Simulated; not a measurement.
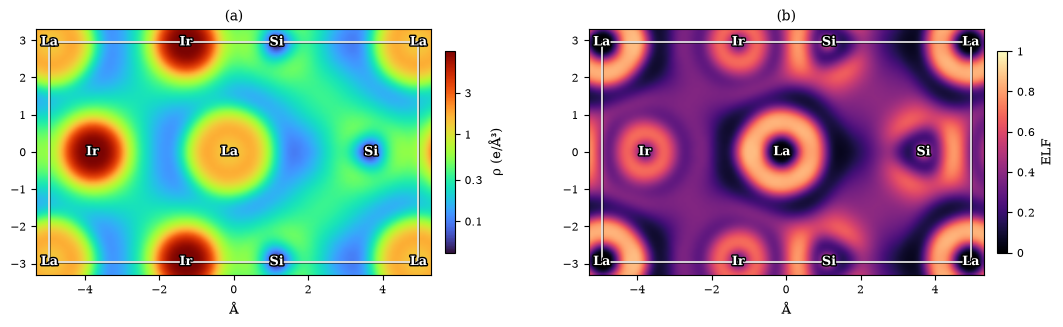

The picture shows: LaSi2Ir2. (a) valence pseudo-density; (b) ELF on the (110) plane of the conventional cell.

Space group P4/nmm; a structure from a database of computed crystals, not necessarily the ambient phase; computed without spin polarisation.

These are results of an electronic-structure code, DFT PBEsol, scalar-relativistic, plane waves, PAW, not measurements.

The density is the valence pseudo-density of a PAW calculation; it isn't the true density close to the nuclei.

Q: Interpret the plot.

A: Atoms in the plane: La, Si and Ir.
Si–Ir (2.43 Å): the density is about 0.6 e/Å³ at the midpoint; the ELF peaks at about 0.80 in the valence shell of Si, 0.9 Å from its nucleus, and is about 0.45 at the midpoint.
La–Ir (3.17 Å): ρ at the midpoint is about 0.23 e/Å³; the ELF is about 0.25 at the midpoint; no localised pair shows between them.
La–Si (3.21 Å): ρ at the midpoint is about 0.15 e/Å³; the ELF peaks at about 0.60 in the valence shell of Si, 1.0 Å from its nucleus, and drops to about 0.10 between the two atoms (no localised pair shows between them).
Between the atoms the lowest density in this plane is 0.1 e/Å³.
The features right at La and Ir lie inside the PAW spheres, where the map follows smoothed inner orbitals and isn't to be read closely.

Q: Metal or insulator at this level of theory?

A: It has no gap at the Fermi level in this calculation.

Time and hardware: the PBEsol cell relaxation behind this (10 atoms in its input) took 2.4 min of wall time on 4 threads of Arm Neoverse N1, with a peak memory of 0.88 GiB. The command was `dft run input.yaml --threads 4 --pin off --max-ram 10240MiB --backend cpu --events-out ev --progress --plain --runs-dir out`. The host was shared, so the time is rough. The program was a development build.
